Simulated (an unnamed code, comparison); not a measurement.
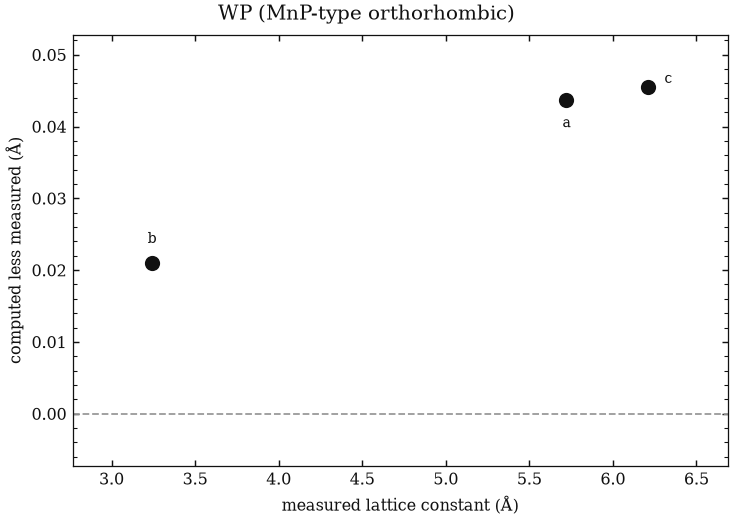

Comparison of calculated and measured values of the lattice constant for WP (MnP-type orthorhombic), space group Pnma (No. 62). The deviations are plotted against the measured values.

The measurement: powder X-ray diffraction, Rietveld refinement; bulk crystal.

The mean deviation, computed less measured, is 0.037 Å and the mean absolute deviation 0.037 Å; every computed value is too high. The values, computed (measured): a 5.766 (5.722); b 3.264 (3.243); c 6.256 (6.211).

How it was computed, with the unnamed code: density functional and related methods for the ideal system with static nuclei, beside a published experiment.

measurement temperature 300 K; method PBE; wave cutoff 420 eV; k mesh 6x12x6.

Notes kept with the whole set of runs made for this paper; some concern runs or levels that aren't shown here:
- The PBE cell is sensitive to the k mesh: b moves from 3.281 to 3.264 Å between the 4×6×4 mesh of the earlier, looser relaxation and the final 6×12×6 mesh; a still denser mesh was not tried.
- The PBEsol cell is sensitive to the k mesh: b moves from 3.238 to 3.221 Å between the 4×6×4 mesh of the earlier, looser relaxation and the final 6×12×6 mesh; a still denser mesh was not tried.
- Warning in the output of PBE, cutoff lowered to 240 eV probe on 4×6×4, PBE, cutoff lowered to 240 eV prerelax on 4×6×4, PBE, cutoff lowered to 240 eV relax on 6×12×6, PBE, cutoff lowered to 240 eV tightm on 6×12×6: Warning: basis.ecutwfc = 240 eV is below the records' recommended 420 eV, and the density's cutoff is lower with it unless basis.ecutrho_ratio is high enough to keep the records' density cutoff: compare with a run at a higher cutoff
- Cells, moduli and phonons were computed without spin-orbit coupling.
- The levels marked 'coarse k mesh' or 'cutoff lowered' are unconverged on purpose, to show what the saving costs.
- The runs used are flagged as follows: more bands were taken in during the run (PBE tightm on 6×12×6); the cutoff lies below the one recommended for the datasets (PBE, cutoff lowered to 240 eV probe on 4×6×4, PBE, cutoff lowered to 240 eV prerelax on 4×6×4, PBE, cutoff lowered to 240 eV relax on 6×12×6, PBE, cutoff lowered to 240 eV tightm on 6×12×6).
- The levels differ in their occupations: smearing of 0.15 eV for PBE, coarse k mesh, PBE, cutoff lowered to 240 eV, PBE, PBEsol; smearing of 0.1 eV for LDA, PBE+D3(BJ), r2SCAN.

Wall time of the runs with 8 atoms in the input, where recorded: PBEsol single point, 2.2 s on 4 threads; PBE single point (2 runs), 10 to 19 s each on one thread; PBEsol cell relaxation (3 runs), 21 to 53 s each on 4 threads; PBE+D3(BJ) cell relaxation, 68 s on 4 threads; LDA cell relaxation, 74 s on 4 threads; PBE cell relaxation (7 runs), 78 s to 14 min each on 1 to 4 threads; r2SCAN cell relaxation, 2.4 min on 4 threads. They ran on various AMD EPYC, Arm Neoverse and Intel Xeon processors. Launch command of the longest: `dft run input.yaml --threads 1 --pin off --max-ram 2560MiB --backend cpu --events-out ev --progress --plain --runs-dir out`. Each time covers all that its run computed. The hosts were shared with other jobs. The unnamed code was a development build.
